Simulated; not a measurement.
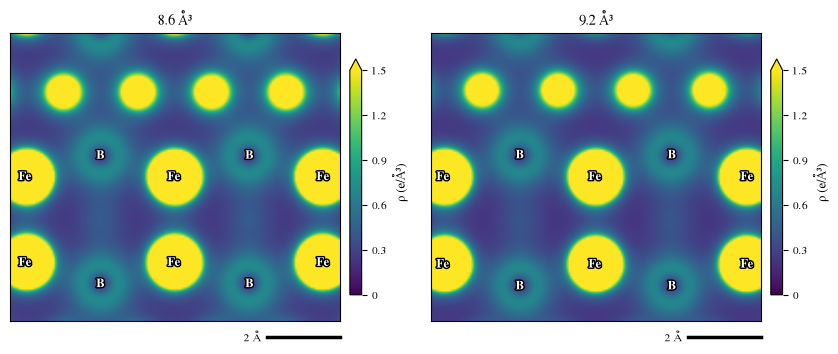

Fe$_{2}$B. The valence charge density (pseudo) of cells scaled evenly to different volumes (given per atom above each panel), on the (110) plane of each (indices in the axes of the cell below), at one length scale and on one colour scale.

Spin-polarised.

Level of theory: Kohn-Sham DFT of a periodic cell, PBEsol, built-in PAW.

Core electrons are frozen (PAW), and the valence fields are smoothed inside the atomic spheres.

The largest cell:

```
CELL_PARAMETERS angstrom
-2.54950 2.54950 2.12000
2.54950 -2.54950 2.12000
2.54950 2.54950 -2.12000
ATOMIC_POSITIONS crystal
Fe 0.66700 0.83300 0.50000
Fe 0.83300 0.33300 0.16600
Fe 0.33300 0.16700 0.50000
Fe 0.16700 0.66700 0.83400
B 0.25000 0.25000 0.00000
B 0.75000 0.75000 0.00000
```

| volume (Å³/atom) | Fe–B contact in the plane (Å) | ρ at its midpoint (e/Å³) | pressure (GPa) | largest moment (μB) | 
| --- | --- | --- | --- | --- |
| 8.64 | 2.131 | 0.525 | −0.5 | 1.67 | 
| 8.82 | 2.146 | ? | ? | ? | 
| 9.19 | 2.175 | 0.482 | −14.3 | 1.89 | 

Question: Estimate the missing row, and compare with the calculation.

Answer: Over the known rows ln ρ falls by 1.94 per Å of Fe–B distance (the line through the two), which gives 0.510 e/Å³ at 2.146 Å; the calculation gives 0.510 e/Å³. For the pressure, a straight line in volume between the neighbouring rows gives −5.0 GPa; the calculation gives −5.5, lower because pressure rises ever faster on compression. For the largest moment, a straight line in volume between the neighbouring rows gives 1.74 μB; the calculation gives 1.76.

Cost: 3 timed runs behind this (PBEsol single point; inputs of 6 atoms) took 21 to 22 s of wall time each, on one thread of Intel Xeon at 2.3 GHz. Launch command: `dft run input.yaml --threads 1 --pin off --max-ram 3584MiB --backend cpu --events-out ev --progress --plain --runs-dir out`. The hosts were shared, and the program was a development build.
